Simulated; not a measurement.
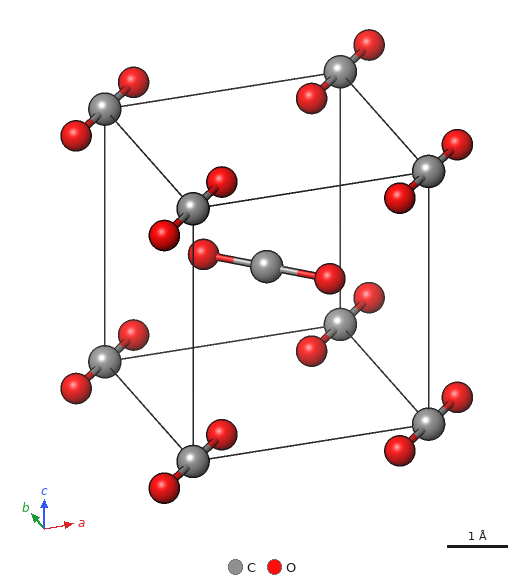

Ball-and-stick drawing of the structure, looking from a general direction. The frame is the conventional unit cell; atoms at its boundary are shown with their periodic copies. Finite groups of bonded atoms are drawn whole.

The bonds drawn are C–O up to 1.65 Å (cut-off distances).

**What ratio of elements does the structure have?**

CO2. The cell holds 2 C, 4 O, counting shared atoms by their share.

**Identify the Bravais lattice.**

Primitive tetragonal.

**What is the Hermann-Mauguin symbol of the space group?**

P4_2/mnm (No. 136), with C on 2a and O on 4f.

**How many neighbours does C have, and of what kind?**

Two O in a linear arrangement at about 1.2 Å.

**What is O bonded to?**

Each O has one C at about 1.2 Å.

**Describe the bonded network.**

The bonds build separate CO2 groups.

The cell started as a structure listed in the Materials Project. Earlier steps of the study may have refined or changed the cell and positions. An electronic-structure calculation with the program was run on it.

Cost: a run of the PBE+D3(BJ) single point behind this (6 atoms in its input) needed 1.2 s (wall time) on 4 threads of Arm Neoverse N1, with a peak memory of 0.35 GiB. The host was shared, so the time is rough. The program was a development build.
